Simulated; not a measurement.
System: YP, space group Fm-3m (No. 225).

Structure:
```yaml
crystal:
  lattice:
    - [2.80167, 2.80167, 0.00000]
    - [-2.80167, 2.80167, 0.00000]
    - [0.00000, 0.00000, 5.60334]
  atoms:
    - { symbol: Y, position: [0.50000, 0.50000, 0.00000] }
    - { symbol: Y, position: [0.00000, 0.00000, 0.50000] }
    - { symbol: P, position: [0.00000, 0.00000, 0.00000] }
    - { symbol: P, position: [0.50000, 0.50000, 0.50000] }
```

One of the inputs:
```
crystal:
  lattice:
    - [2.8016694093, 2.8016694093, 0.0]
    - [-2.8016694093, 2.8016694093, 0.0]
    - [0.0, 0.0, 5.6033388186]
  atoms:
    - { symbol: "Y", position: [0.5, 0.5, 0.0] }
    - { symbol: "Y", position: [0.0, 0.0, 0.5] }
    - { symbol: P, position: [0.0, 0.0, 0.0] }
    - { symbol: P, position: [0.5, 0.5, 0.5] }
basis:
  ecutwfc: 420
kpoints:
  mp_grid: { grid: [10, 10, 8] }
hamiltonian:
  xc: pbesol
scf:
  occupations: { method: gaussian, width: 0.1 }
output:
  forces: true
  stress: true
  eigenvalues: true
```

Launched with:
```bash
dft run input.yaml --threads 1 --pin off --max-ram 1331MiB --backend cpu --events-out ev --progress --plain --runs-dir out
```

Computed with an electronic-structure code: energy, stress and cell of a relaxed crystal along a series of strains, atoms and what the cell freedom names relaxed within the symmetry; plane waves with PAW datasets, Γ-centred k mesh; energies extrapolated to zero smearing. Level: PBEsol, no spin polarisation.

wave cutoff 420 eV; k mesh 10×10×8; occupations Gaussian; smearing width 0.1 eV; strain kind biaxial in the ab plane; cell freedom length and tilt of c free.

What does the calculation give for the energy change, volume change and c/a against strain? The strain takes the values −6, −4, −2, 0, 2, 4, 6 %.

The energy rises on both sides of the starting structure, which is therefore a minimum along this path. The energy change is 148 meV/atom at strain −6 % and 96 meV/atom at 6 %; the lowest computed point is at strain 0 % (0 meV/atom), in a single well. The volume change rises from −10.32 % at strain −6 % to 10.77 % at 6 %. The c/a falls from 1.5270 at strain −6 % to 1.3153 at 6 %.

```json
{"strain (%)": "-6", "energy change (meV/atom)": "148", "volume change (%)": "-10.32", "c/a": "1.5270"}
{"strain (%)": "-4", "energy change (meV/atom)": "61", "volume change (%)": "-6.93", "c/a": "1.4877"}
{"strain (%)": "-2", "energy change (meV/atom)": "14", "volume change (%)": "-3.50", "c/a": "1.4501"}
{"strain (%)": "0", "energy change (meV/atom)": "0", "volume change (%)": "0.00", "c/a": "1.4142"}
{"strain (%)": "2", "energy change (meV/atom)": "12", "volume change (%)": "3.52", "c/a": "1.3795"}
{"strain (%)": "4", "energy change (meV/atom)": "46", "volume change (%)": "7.11", "c/a": "1.3467"}
{"strain (%)": "6", "energy change (meV/atom)": "96", "volume change (%)": "10.77", "c/a": "1.3153"}
```

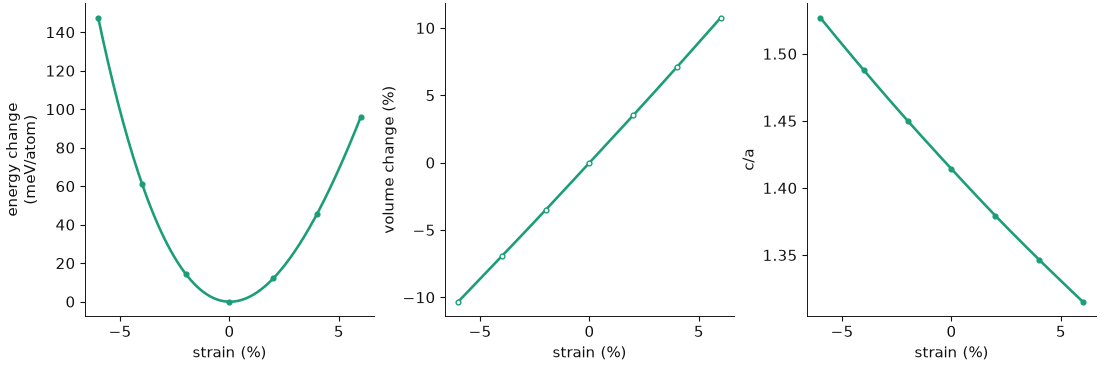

Wall-clock times with 4 atoms in the input: PBEsol single point, 11 s; PBEsol cell relaxation (6 runs), 59 to 91 s each. They ran on one thread (processor not recorded). This isn't a like-for-like benchmark. The program was a development build.
